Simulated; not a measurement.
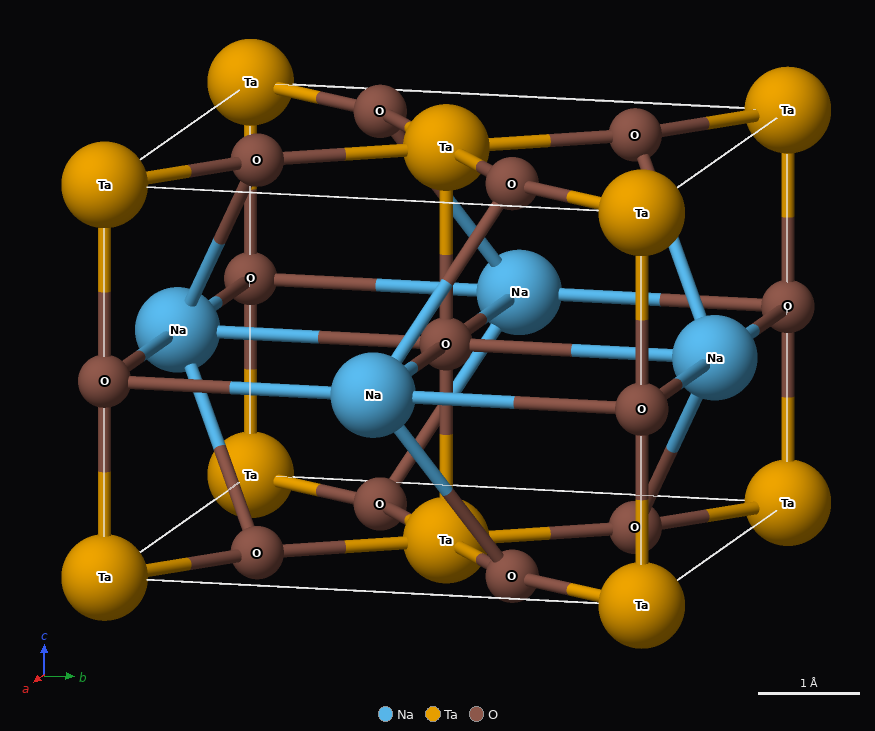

We look at a ball-and-stick model of the crystal slightly off an axis. Lines trace the edges of the conventional unit cell.

Question: What is the chemical formula?

Answer: NaTaO$_{3}$. The cell holds 2 Na, 2 Ta, 6 O, counting shared atoms by their share.

Question: State the lattice type.

Answer: Primitive tetragonal.

Question: State the space group and its number.

Answer: P4/mbm (No. 127), with Na on 2c, Ta on 2a, O on 2b and O on 4g.

Its origin is a structure as deposited in the Crystallography Open Database. What is shown is the relaxed result from DFT PBE, scalar-relativistic, plane waves, PAW.

Run time: the PBE cell relaxation behind this needed 4.4 min on one thread of Intel Xeon at 2.5 GHz (Skylake/Cascade Lake). Shared host; development build.
